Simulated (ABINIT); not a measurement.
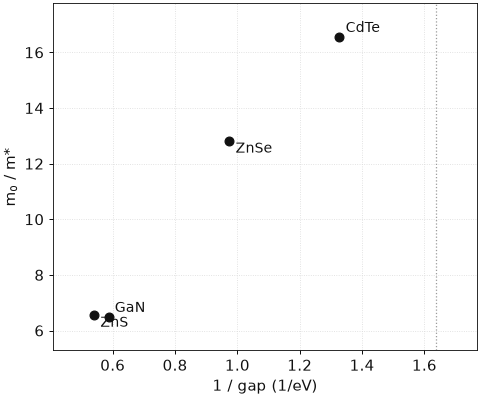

Inverse electron mass at the conduction-band bottom at Γ (harmonic mean of the principal masses, from density-functional perturbation theory in ABINIT) against the inverse direct gap on the same cell, functional and potentials, for zincblende compounds. No spin polarisation, no spin-orbit coupling; potentials: PseudoDojo NC SR LDA v0.4.1 standard, PseudoDojo NC SR PBEsol v0.4 stringent and PseudoDojo NC SR PBEsol v0.4.1 standard.

```csv
compound,functional,a (Å),gap at Γ (eV),m*/m0
CdTe,PBEsol,6.410,0.753,0.060
ZnSe,LDA,5.668,1.027,0.078
GaN,PBEsol,4.507,1.705,0.154
ZnS,LDA,5.404,1.851,0.153
```

**InP (PBEsol, a = 5.861 Å) has a gap of 0.611 eV (dotted line). Estimate its electron mass.**

The two-band k·p rule m0/m* = 1 + Ep/Eg turns each pair into an energy Ep: CdTe 11.7, ZnSe 12.1, GaN 9.4 and ZnS 10.3 eV, with a median of 11.0 eV. Ep varies from compound to compound, so the gap fixes the mass only roughly. With the median, m*/m0 = 1/(1 + 11.0/0.611) = 0.053. The run gives 0.048 (Ep = 12.2 eV), so the estimate is 10 % high.

This Ep is only what the two-band rule gives at this level of theory; tabulated Kane energies are larger. An understated gap makes such a mass too light. Spin-orbit coupling is left out, which matters for Te, In and Se. ZnSe: the cell was built from a pattern and not relaxed, so its bond lengths can be off. The usual form of GaN is wurtzite.

Cost: 10 timed runs behind this (inputs of 2 atoms) needed 18 s to 2.4 min of wall time each (median 42 s), on one thread of various AMD EPYC, Arm Neoverse and Intel Xeon processors. Among them: LDA single point (2 runs), 27 to 46 s each; PBEsol single point (3 runs), 18 to 91 s each. Launch command: `abinit run.abi > log 2>&1`. The times give a sense of scale, and aren't a controlled comparison. The hosts were shared with other jobs, which can slow a run.
